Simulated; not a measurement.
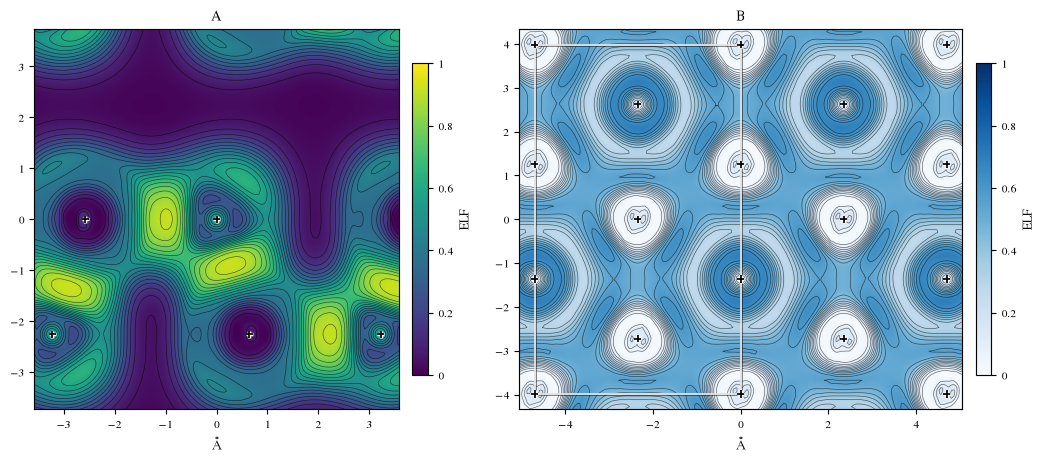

The electron localisation function of 2 systems, each on a plane through atoms (crosses mark nuclei in the plane).

These are results of DFT PBEsol, scalar-relativistic, plane waves, PAW, not measurements.

System 1: SiGe, the (110) plane of the conventional cell. Space group P6₃mc; a cell that goes back to a database of computed crystals (as listed there, or changed since), not necessarily the ambient phase; not relaxed (largest force 1.5 eV/Å).

```
CELL_PARAMETERS angstrom
3.90445 0.00000 0.00000
-1.95223 3.38135 0.00000
0.00000 0.00000 6.45078
ATOMIC_POSITIONS crystal
Si 0.66667 0.33333 0.89321
Si 0.33333 0.66667 0.39321
Ge 0.66667 0.33333 0.49320
Ge 0.33333 0.66667 0.99320
```

System 2: Al$_{2}$Ru, the (001) plane of the conventional cell. Space group Fddd; a cell that goes back to a database of computed crystals (as listed there, or changed since), not necessarily the ambient phase; computed without spin polarisation.

```
CELL_PARAMETERS angstrom
4.70114 0.00000 0.00000
0.00000 7.97530 0.00000
0.00000 0.00000 8.77016
ATOMIC_POSITIONS crystal
Al 0.25000 0.07895 0.25000
Al 0.75000 0.57895 0.25000
Al 0.75000 0.07895 0.75000
Al 0.25000 0.57895 0.75000
Al 0.25000 0.42105 0.25000
Al 0.75000 0.92105 0.25000
Al 0.75000 0.42105 0.75000
Al 0.25000 0.92105 0.75000
Al 0.00000 0.17105 0.00000
Al 0.50000 0.67105 0.00000
Al 0.50000 0.17105 0.50000
Al 0.00000 0.67105 0.50000
Al 0.50000 0.32895 0.00000
Al 0.00000 0.82895 0.00000
Al 0.00000 0.32895 0.50000
Al 0.50000 0.82895 0.50000
Ru 0.75000 0.25000 0.25000
Ru 0.25000 0.75000 0.25000
Ru 0.25000 0.25000 0.75000
Ru 0.75000 0.75000 0.75000
Ru 0.50000 0.00000 0.00000
Ru 0.00000 0.50000 0.00000
Ru 0.00000 0.00000 0.50000
Ru 0.50000 0.50000 0.50000
```

> Which map belongs to which system?

Panel A is system 1, SiGe: the plane holds Si and Ge. Si–Ge (2.34 Å): the ELF peaks at about 0.90 between the atoms. Panel B is system 2, Al$_{2}$Ru: the plane holds Al and Ru. Al–Ru (2.62 Å): the ELF is about 0.40 at the midpoint.

Wall times: PBEsol single point (4 atoms), 13 s on 2 threads of Intel Xeon Platinum 8259CL (Skylake/Cascade Lake); PBEsol cell relaxation (6 atoms), 29 s on 2 threads of Intel Xeon 6975P-C (Granite Rapids). Launch command of the longer: `dft run input.yaml --threads 2 --pin off --max-ram 7168MiB --backend cpu --events-out ev --progress --plain --runs-dir out`. Each time covers all that its run computed. The hosts were shared with other jobs. The program was a development build.
